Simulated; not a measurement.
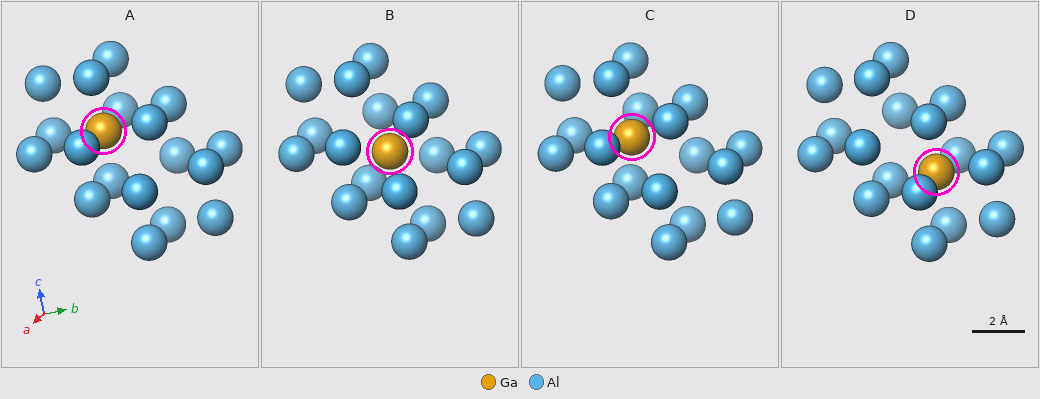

4 geometries from a converged minimum-energy path of a defect cell of composition Al25Ga (26 atoms in the cell), shuffled. A spheres-only model of the atoms within 4.3 Å of the middle of the path, seen slightly off an axis. The moving atom is ringed, with any periodic copies.

Method: DFT PBE, scalar-relativistic, plane waves, PAW. Set-up: plane-wave cutoff 420 eV; k-point mesh 3 × 3 × 3; Gaussian smearing 0.1 eV; 5 movable images; climbing image.

Question: Which of them lies highest in energy?

Answer: B. In order along the path, whose images run from 0 to 6: D (image 0, 0.000 eV), B (image 3, +0.250 eV), C (image 5, +0.061 eV), A (image 6, 0.000 eV). The Ga atom travels furthest, 2.63 Å from end to end, along [0 −1 1], on a straight line. At the highest image its nearest neighbour (Al) is 2.62 Å away, against 2.81 Å at the start, and the surrounding atoms stand up to 0.16 Å off the mean of their end positions.

A run of the PBE path search behind this (26 atoms in its input) took 5 min of wall time on 4 threads of AMD EPYC 7R43 (Zen 3), with a peak memory of 2.8 GiB. The host was shared, so the time is rough. The program was a development build.
